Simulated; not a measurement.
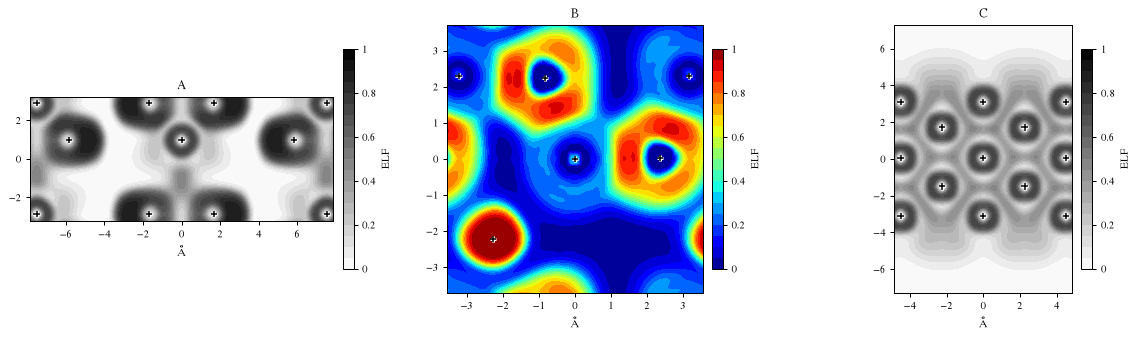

The ELF of 3 systems, each on a plane through atoms (crosses mark nuclei in the plane).

Theory: DFT PBE, scalar-relativistic, plane waves, PAW.

System 1: Ga₆P₆H (cell charge −1, with a compensating background) (cell with a defect), the (010) plane of the calculation cell. 

System 2: W (slab), the (110) plane of the calculation cell, a cut from vacuum to vacuum. Relaxed with some atoms or directions held in place (force components of up to 1.5 eV/Å remain).

```
W
1.0
     6.36712    0.00000    0.00000
     0.00000    6.36712    0.00000
     0.00000    0.00000   22.36712
W
20
Direct
  0.25000 0.75000 0.35767
  0.25000 0.25000 0.35767
  0.75000 0.75000 0.35767
  0.75000 0.25000 0.35767
  0.50000 0.50000 0.42883
  0.50000 0.00000 0.42883
  0.00000 0.50000 0.42883
  0.00000 0.00000 0.42883
  0.75000 0.25000 0.49804
  0.75000 0.75000 0.49804
  0.25000 0.25000 0.49804
  0.25000 0.75000 0.49804
  0.00000 0.00000 0.57229
  0.00000 0.50000 0.57229
  0.50000 0.00000 0.57229
  0.50000 0.50000 0.57229
  0.25000 0.75000 0.63420
  0.25000 0.25000 0.63420
  0.75000 0.75000 0.63420
  0.75000 0.25000 0.63420
```

System 3: WSe₂, the (110) plane of the conventional cell. Space group P6₃/mmc; a cell that goes back to a database of computed crystals (as listed there, or changed since), not necessarily the ambient phase.

```
CELL_PARAMETERS angstrom
3.32099 0.00000 0.00000
-1.66049 2.87606 0.00000
0.00000 0.00000 15.04384
ATOMIC_POSITIONS crystal
W 0.66667 0.33333 0.75000
W 0.33333 0.66667 0.25000
Se 0.33333 0.66667 0.86154
Se 0.66667 0.33333 0.36154
Se 0.33333 0.66667 0.63846
Se 0.66667 0.33333 0.13846
```

Which map belongs to which system?

Answer. Panel A is system 3, WSe₂: the plane holds W and Se. W–Se (2.55 Å): the ELF is about 0.55 at the midpoint. Panel B is system 1, Ga₆P₆H: the plane holds Ga, P and H. Ga–P (2.37 Å): the ELF peaks at about 0.90 in the valence shell of P, 0.7 Å from its nucleus, and is about 0.75 at the midpoint. Panel C is system 2, W: the plane holds W. W–W (2.64 Å): the ELF is about 0.45 at the midpoint.

Wall-clock times: PBE relaxation (2 runs, 13 to 20 atoms), 51 to 83 s each on 4 threads of Arm Neoverse V2; PBE cell relaxation (6 atoms), 85 s on 2 threads of Arm Neoverse V1. Launch command of the longest: `dft run input.yaml --threads 2 --pin off --max-ram 5120MiB --backend cpu --events-out ev --progress --plain --runs-dir out`. Each time covers all that its run computed. The hosts were shared with other jobs. The program was a development build.
